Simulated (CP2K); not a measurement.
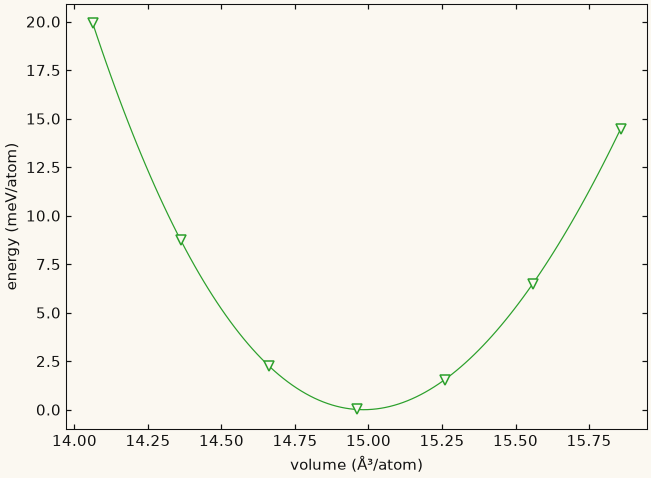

The plot gives the computed energy against volume for Al₂Cu, space group I4/mcm (No. 140).

The given structure:
```yaml
crystal:
  lattice:
    - [4.93463, 0.00000, 0.00000]
    - [-2.52460, 4.23992, 0.00000]
    - [-1.20501, -2.11996, 4.29002]
  atoms:
    - { symbol: Cu, position: [0.25000, 0.25000, 0.00000] }
    - { symbol: Cu, position: [0.75000, 0.75000, 0.00000] }
    - { symbol: Al, position: [0.34190, 0.15810, 0.50000] }
    - { symbol: Al, position: [0.84190, 0.34190, 0.18380] }
    - { symbol: Al, position: [0.65810, 0.84190, 0.50000] }
    - { symbol: Al, position: [0.15810, 0.65810, 0.81620] }
```

How it was computed, with CP2K 2026.2: DFT in Gaussian orbitals with a plane-wave density, no spin polarisation; energies at scaled volumes of the given cell, shape and fractions fixed, counted from the fit's minimum, third-order Birch-Murnaghan fit. Level: PBE.

k mesh 7×7×7; occupations Fermi–Dirac; smearing width 0.05 eV; potentials GTH PBE with UZH TZVP basis; density cutoff 6123 eV; program settings ngrids 4, basis sets Cu TZVP-MOLOPT-PBE-GTH-q11, basis sets Al TZVP-MOLOPT-PBE-GTH-q3, cutoff ry 450 Ry, rel cutoff ry 60 Ry.

From this curve and the settings, what does the calculation give for the pressure at the same points?

The pressure falls from 7.33 GPa at volume 14.06 Å³/atom to −5.00 GPa at 15.86 Å³/atom, and changes sign near 14.98 Å³/atom.

```csv
volume (Å³/atom),pressure (GPa)
14.06,7.33
14.36,4.68
14.66,2.30
14.96,0.16
15.26,-1.76
15.56,-3.48
15.86,-5.00
```

Limits of the calculation: the atomic fractions, and in a volume scan the shape, are frozen while scaling, which makes layered, chain and framework solids too stiff.

The PBE equation of state behind this (6 atoms in its input) took 7.6 min of wall time on 3 threads of Arm Neoverse V2. The host was shared with other jobs, which can slow a run.
